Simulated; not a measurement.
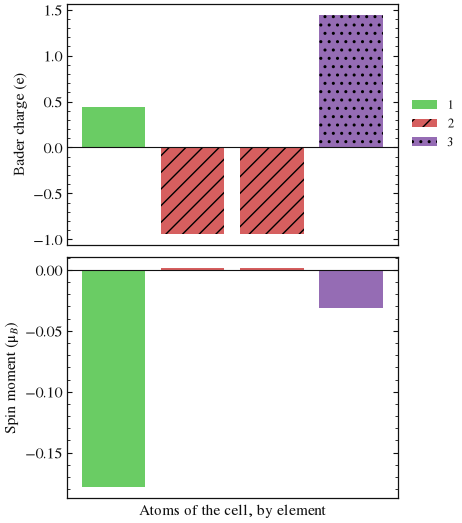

Bader charges of the atoms (positive: electrons lost), with their spin moments below.

The material is CoPdO₂, space group R-3m, 4 atoms in the cell; a = 6.22 Å, b = 6.22 Å, c = 6.22 Å, α = 26.61°, β = 26.61°, γ = 26.61°.

Level of theory: DFT with PBE, PAW plane waves, U = 5.95 eV, J = 0.48 eV on Co d; U = 3.28 eV, J = 0.54 eV on Pd d, spin-polarised, 7×7×7 k mesh, 420 eV cutoff, Fermi-Dirac smearing of 0.076 eV.

Question: Which number is which element?

Answer: 1 is Pd; 2 is O; 3 is Co. The Bader charges are Co +1.44 e, Pd +0.44 e and O −0.94 e.

Some starting moments didn't survive the run.

Time and hardware: the run behind this (4 atoms in its input) needed 4.9 min of wall time on one thread (processor not recorded). The program was a development build.
